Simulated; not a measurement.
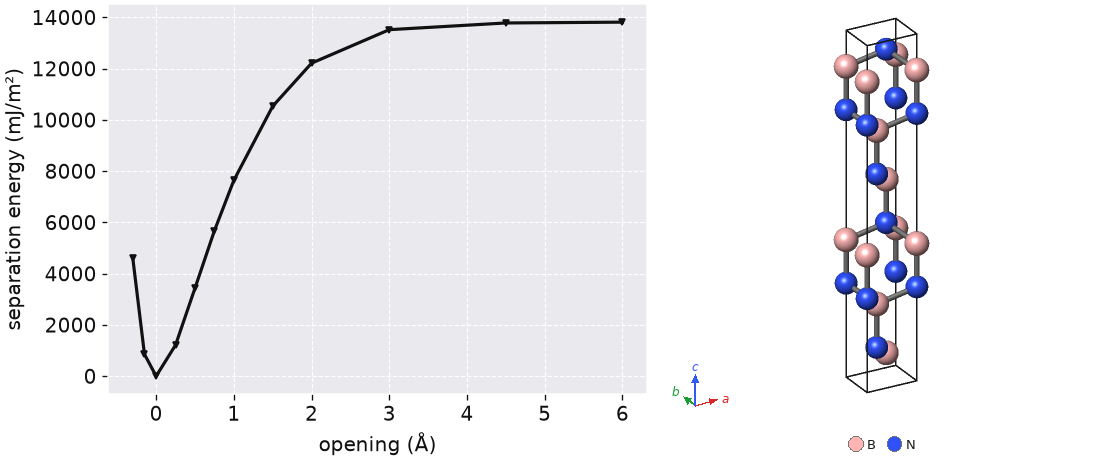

The plot gives the computed separation energy against opening for BN, space group F-43m (No. 216). The cell is drawn beside the plot.

Starting cell:
```
CELL_PARAMETERS angstrom
1.81235 -1.81235 0.00000
1.81235 0.00000 -1.81235
7.24939 7.24939 7.24939
ATOMIC_POSITIONS crystal
B 0.00000 0.00000 0.39580
B 0.33333 0.33333 0.22913
B 0.66667 0.66667 0.56247
B 0.00000 0.00000 0.89580
B 0.33333 0.33333 0.72913
B 0.66667 0.66667 0.06247
N 0.66667 0.66667 0.43747
N 0.00000 0.00000 0.27080
N 0.33333 0.33333 0.60413
N 0.66667 0.66667 0.93747
N 0.00000 0.00000 0.77080
N 0.33333 0.33333 0.10413
```

Calculation: rigid opening of a crystal across a plane by lengthening cell vector c along the normal, one cut a cell, unrelaxed, by plane-wave density functional theory with PAW datasets, free energies less that of the undisturbed cell; scalar-relativistic. Level: PBE, no spin polarisation.

wave cutoff 420 eV; k mesh 10×10×2; occupations Gaussian; smearing width 0.05 eV; k shift (0, 0, 0) (mesh steps); start relaxed; height of the cut 0 (fraction of cell vector c).

From this curve and the settings, what does the calculation give for the traction and gap on the k mesh at the same points?

The traction goes from −402 GPa at opening −0.30 Å to 0 GPa at 6.00 Å, not monotonically, with a high of 93 GPa at 0.50 Å. The gap on the k mesh is closed at 4 of the 12 points and is largest, 4.463 eV, at 0.00 Å.

```csv
opening (Å),traction (GPa),gap on the k mesh (eV)
-0.30,-402,3.960
-0.15,-130,4.312
0.00,0,4.463
0.25,79,4.012
0.50,93,3.053
0.75,85,2.029
1.00,72,1.177
1.50,45,0.143
2.00,24,0.000
3.00,5,0.000
4.50,0,0.000
6.00,0,0.000
```

Caveats: gap closes along the scan on a mesh chosen for the insulator; no spin polarisation, a magnetic state may lie lower.

Time and hardware: 12 of the runs behind this (PBE single point; inputs of 12 atoms) took 1.9 to 10 s of wall time each (median 2.5 s), on 2 threads of Intel Xeon Platinum 8488C (Sapphire Rapids). Launch command: `dft run input.yaml --threads 2 --pin off --max-ram 5120MiB --backend cpu --events-out ev --progress --plain --runs-dir out`. The hosts were shared with other jobs. The program was a development build.
